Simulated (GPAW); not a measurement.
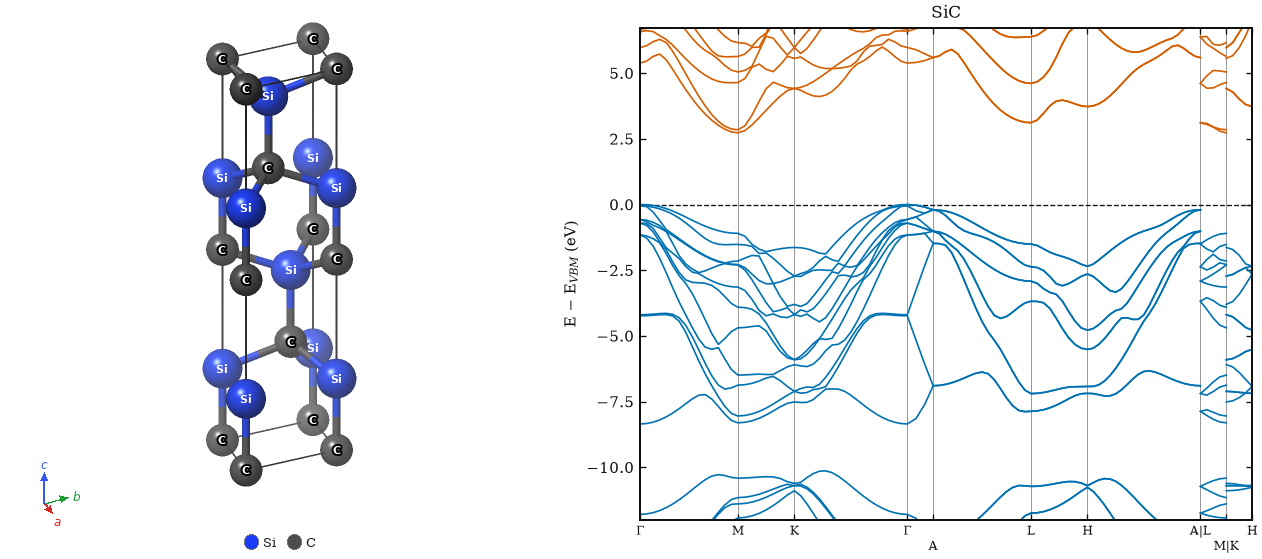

Band structure, beside the structure. Energies are counted from the top of the valence band.

Calculation on SiC, space group P6_3mc, 8 atoms in the cell; a = 3.076 Å, c = 10.071 Å (hexagonal axes).

Level of theory: vdW-DF2, GPAW PAW data sets (gpaw-data 1.2.1), no spin polarisation, no spin-orbit coupling, 6×6×2 k mesh, 800 eV cutoff, Fermi-Dirac smearing of 0.05 eV; code GPAW.

Q: What does the band structure say about the gap?

A: The material is gapped. The gap along this path is 2.73 eV and indirect, from the valence-band top at Γ to the conduction-band bottom at M; the smallest direct gap is 3.83 eV, at M.

Q: How many bands meet at the valence-band top?

A: Two bands meet at the valence-band top at Γ: it is doubly degenerate (spin aside). The next level lies only 0.05 eV lower.

The k mesh is coarse. The PAW data sets were made with another functional. LDA, GGA and most meta-GGA functionals understate gaps. The cell is a database's computed one.

Time and hardware: the vdW-DF2 band structure behind this (8 atoms in its input) needed 2.4 min (wall time) on one thread of Intel Xeon 6975P-C (Granite Rapids). The host was shared with other jobs, which can slow a run.
